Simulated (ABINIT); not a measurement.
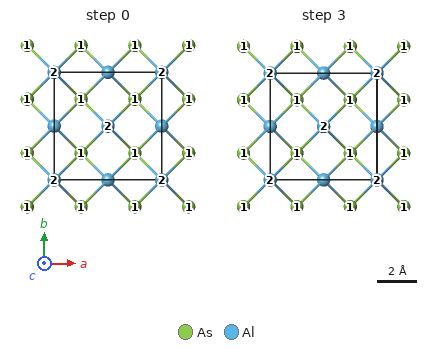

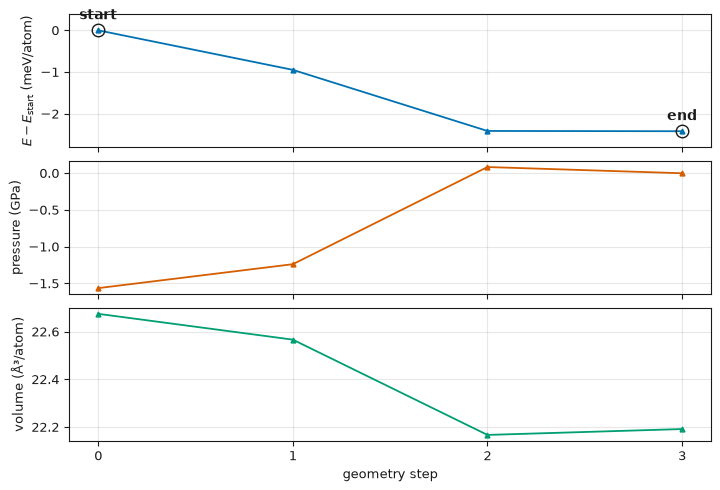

First and last geometry of a relaxation of crystalline AlAs (set up in F-43m), with the history of the run. The picture is a ball-and-stick view of the conventional cell (4 times the calculation's cell), seen along the c axis. Lengths and directions refer to the drawn axes.

The run lets cell and atoms move.

All numbers below come from Kohn-Sham DFT of a periodic cell, LDA, HGH LDA (ABINIT 10.8.3).

Input
```
pp_dirpath "./"
pseudos "As.hgh, Al.hgh"

acell 3*1.0
rprim
     0.0000000000     5.3486808231     5.3486808231
     5.3486808231     0.0000000000     5.3486808231
     5.3486808231     5.3486808231     0.0000000000
ntypat 2
znucl 33 13
natom 2
typat 1 2
chkprim 0
chksymtnons 0
tolsym 1.0e-6
xred
            3/4            3/4            3/4
            0.0            0.0            0.0

ecut 13.0
ecutsm 0.5

kptopt 1
ngkpt 6 6 6
nshiftk 1
shiftk 0.0 0.0 0.0

ixc 7

nband 8
occopt 3
tsmear 0.00183747

nstep 80
tolvrs 1.0e-12

iomode 3
prteig 0
prtebands 0
prtwf 0
prtden 0

ionmov 22
optcell 2
ntime 50
tolmxf 2.0e-5
dilatmx 1.08
```

Command:
```bash
abinit run.abi > log 2>&1
```

**Did the run converge, and what did it change?**

It converged. Over 3 geometry steps the energy falls by 2.4 meV per atom. All forces vanish by symmetry, so only the cell relaxes. Pressure: −1.56 GPa at the start and 0.00 GPa at the end. No atom moves by more than 0.005 Å relative to the cell. The drawn cell changes as follows: a = b = c 5.661 → 5.620 Å (−0.7 %); the volume changes by −2.1 %. Some distances before and after: As1–Al2 2.451 → 2.434 Å. The space group stays F-43m (No. 216).

Run time: the LDA cell relaxation behind this (2 atoms in its input) took 8.8 s of wall time on one thread of Intel Xeon Platinum 8488C (Sapphire Rapids). The host was shared, so the time is rough.
